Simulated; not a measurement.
CsLuS2

```cif
data_structure
_symmetry_space_group_name_H-M 'P 1'
_symmetry_Int_Tables_number 1
_cell_length_a 3.9987
_cell_length_b 3.9987
_cell_length_c 24.1006
_cell_angle_alpha 90.000
_cell_angle_beta 90.000
_cell_angle_gamma 120.000
_cell_volume 333.73
loop_
_atom_site_label
_atom_site_type_symbol
_atom_site_fract_x
_atom_site_fract_y
_atom_site_fract_z
_atom_site_occupancy
Cs1 Cs 0.00000 0.00000 0.00000 1
Cs2 Cs 0.66667 0.33333 0.33333 1
Cs3 Cs 0.33333 0.66667 0.66667 1
Lu1 Lu 0.33333 0.66667 0.16667 1
Lu2 Lu 0.00000 0.00000 0.50000 1
Lu3 Lu 0.66667 0.33333 0.83333 1
S1 S 0.66667 0.33333 0.10712 1
S2 S 0.33333 0.66667 0.44045 1
S3 S 0.00000 0.00000 0.77378 1
S4 S 0.00000 0.00000 0.22622 1
S5 S 0.66667 0.33333 0.55955 1
S6 S 0.33333 0.66667 0.89288 1
```

Space group R-3m; a cell that goes back to a database of computed crystals (as listed there, or changed since), not necessarily the ambient phase; started from the database structure prototype, which need not be the ambient phase; computed pressure about −4 GPa in this cell.

The calculation used DFT, LDA, plane waves, PAW.

Question: Predict the valence pseudo-density and electron localisation function between the atoms.

Answer: Lu–S (2.72 Å): the density is about 0.32 e/Å³ at the midpoint; the ELF peaks at about 0.90 in the valence shell of S, 0.8 Å from its nucleus, and is about 0.30 at the midpoint.
Cs–S (3.46 Å): ρ at the midpoint is about 0.1 e/Å³; the ELF is about 0.10 at the midpoint: a largely ionic contact.

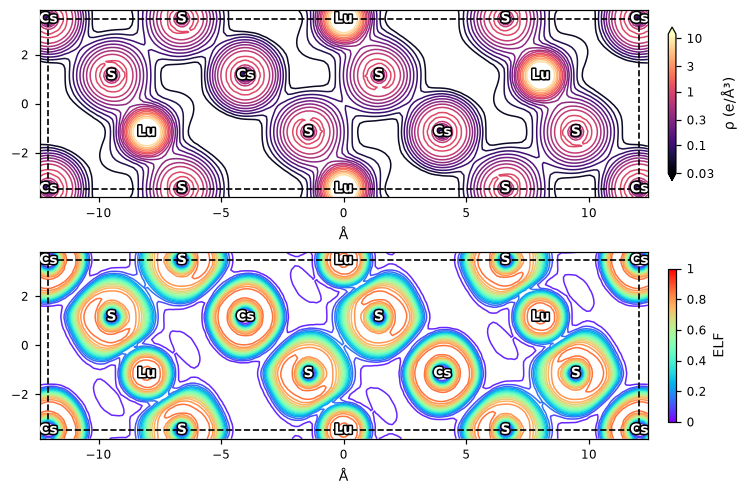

Computed valence pseudo-density and electron localisation function on the (110) plane of the conventional cell, in this order. 

Core electrons are frozen (PAW), and the valence fields are smoothed inside the atomic spheres.

The LDA single point behind this (4 atoms in its input) took 17 s on 2 threads of Arm Neoverse N1, with a peak memory of 0.47 GiB. The command was `dft run input.yaml --threads 2 --pin off --max-ram 2211MiB --backend cpu --events-out ev --progress --plain --runs-dir out`. The host was shared, so the time is rough. The program was a development build.
